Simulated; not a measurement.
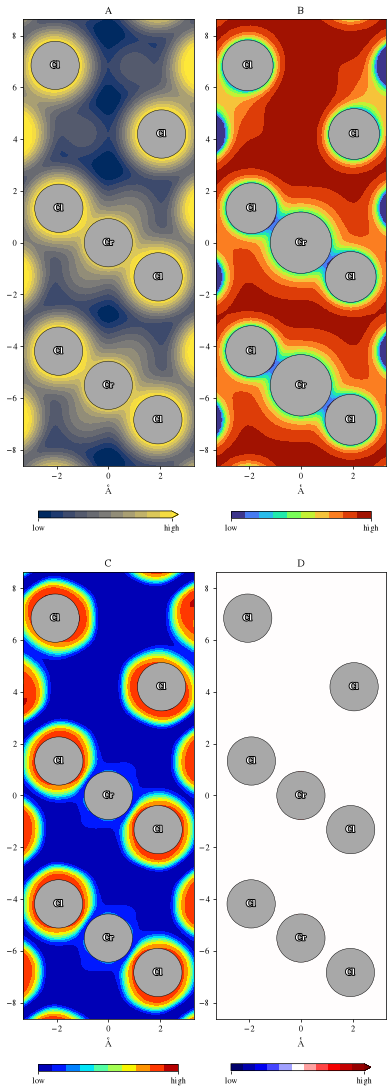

CrCl3: 4 fields on the (100) plane of the conventional cell, with unlabelled colour scales. Grey discs cover the atomic cores.

Space group R-3; a structure from a database of computed crystals, not necessarily the ambient phase; changed on purpose from its base cell (volume × 0.94, shape and atoms relaxed); spin-polarised.

Level of theory: DFT PBE+D3(BJ), scalar-relativistic, plane waves, PAW.

Q: Match the panels to the quantities (electron localisation function, electrostatic potential energy of an electron, spin density and valence pseudo-density).

A: Panel A: valence pseudo-density. Panel B: electrostatic potential energy of an electron (low next to the atoms, rising into the space between them). Panel C: electron localisation function. Panel D: spin density (confined to the magnetic sites and close to zero elsewhere). From the grid: Cr–Cl (2.33 Å): ρ at the midpoint is about 0.51 e/Å³; the ELF peaks at about 0.85 in the valence shell of Cl, 0.8 Å from its nucleus, and is about 0.50 at the midpoint.

Run time: the PBE+D3(BJ) fixed-volume relaxation behind this (8 atoms in its input) took 77 s (wall time) on 2 threads of Arm Neoverse V2, with a peak memory of 0.77 GiB. The host was shared with other jobs. The program was a development build.
